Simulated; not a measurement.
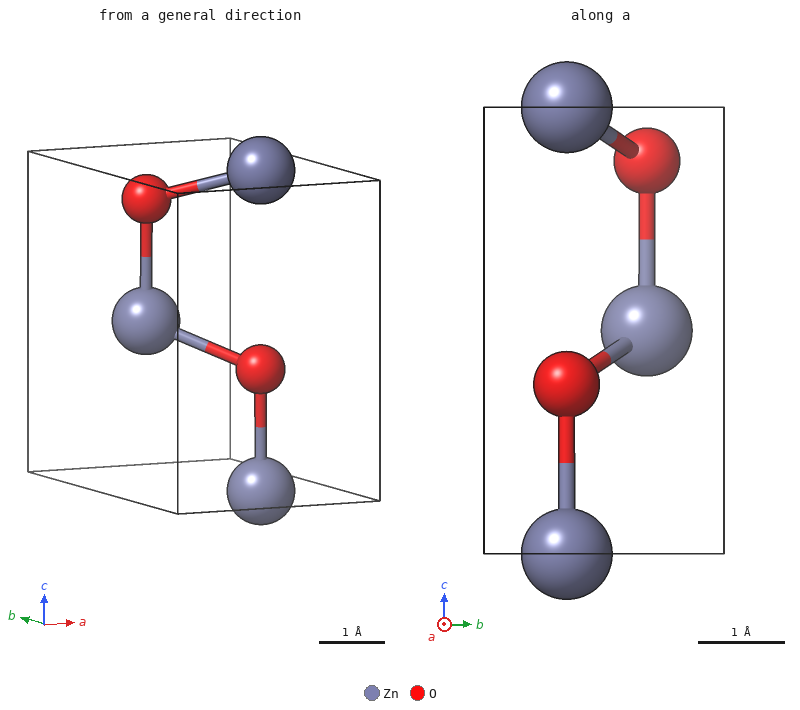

Ball-and-stick representation of a periodic structure, projected from a general direction and along the a axis. The parallelepiped is the unit cell.

Cell: a = 3.236 Å, b = 3.304 Å, c = 5.211 Å, α = 90.00°, β = 90.00°, γ = 122.07°.

Treated as bonds: O–Zn up to 2.44 Å (cut-off distances).

Q: Formula?

A: ZnO. The cell holds 2 Zn, 2 O, counting shared atoms by their share.

Q: Describe the bonded network.

A: The bonds build a three-dimensional framework.

Q: Which higher symmetry does the arrangement come close to?

A: Strictly the space group is P2_1 (No. 4, within 0.01 Å). It is a distorted form of a primitive hexagonal structure, space group P6_3mc (No. 186) within 0.25 Å: wurtzite.

Source of the structure: a structure based on an entry of the Crystallography Open Database. The cell was then strained or its atoms displaced on purpose. It was run through an electronic-structure code as a DFT input.

At this level of theory the cell isn't at rest (compressed, at 6 GPa), so its distances can differ from those at equilibrium, the more so the softer the solid.

The PBE single point behind this (4 atoms in its input) took 9.8 s of wall time on 4 threads of Arm Neoverse V2, with a peak memory of 0.59 GiB. The command was `dft run input.yaml --threads 4 --pin off --max-ram 4608MiB --backend cpu --events-out ev --progress --plain --runs-dir out`. The host was shared, so the time is rough. The program was a development build.
